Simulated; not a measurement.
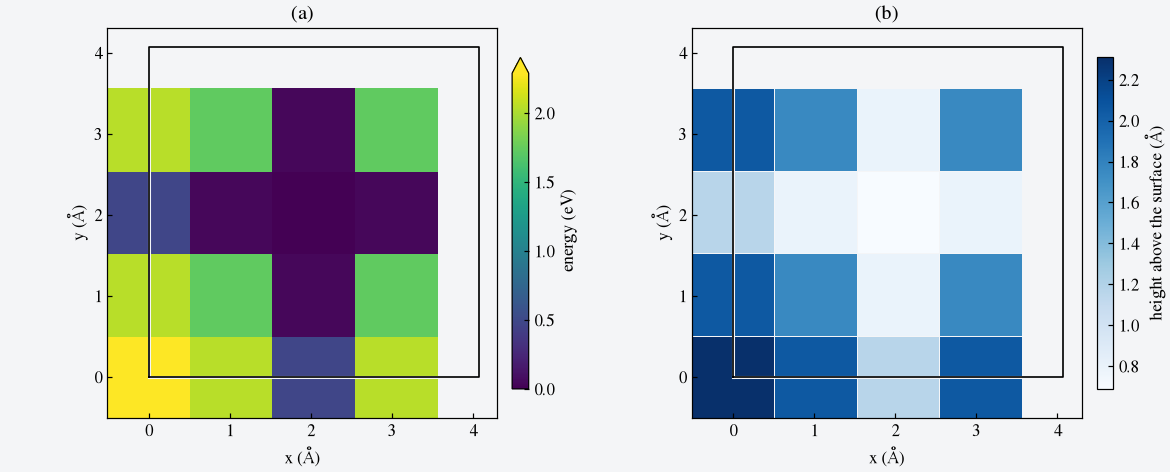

S on a SrCd(100) slab cut from the Pm-3m phase (4 atoms of substrate and one adsorbate in a 1 × 1 cell). One S atom a 1 × 1 cell is placed over a mesh of places on the rigid (1 0 0) surface, and only its height is relaxed. Places are given modulo a cell vector. The map is drawn in real space over the plane of the surface. Grid: 4 × 4 points. Energies are in eV, from the lowest grid point. The relaxed height changes by up to 1.0 Å between neighbouring points. With one adsorbate in each 1 × 1 cell, its nearest image is 4.1 Å away, so neighbouring adsorbates interact. Theory: DFT PBE, scalar-relativistic, plane waves, PAW.

Panel (a) is the energy; panel (b) is the computed height above the surface, in Å.

The picture shows one coloured cell a grid point, the outline of one cell of the plane, one colour for all values above the top of the scale.

Q: How does the height above the surface vary over the map, and what is it at the lowest grid point?

A: It runs from 0.69 Å at a fourfold hollow over a second-layer Sr atom, (2/4, 2/4) of the cell vectors to 2.31 Å at the top site over a surface Cd atom, (0/4, 0/4) of the cell vectors. At the lowest grid point, a fourfold hollow over a second-layer Sr atom, (2/4, 2/4) of the cell vectors, it is 0.69 Å.
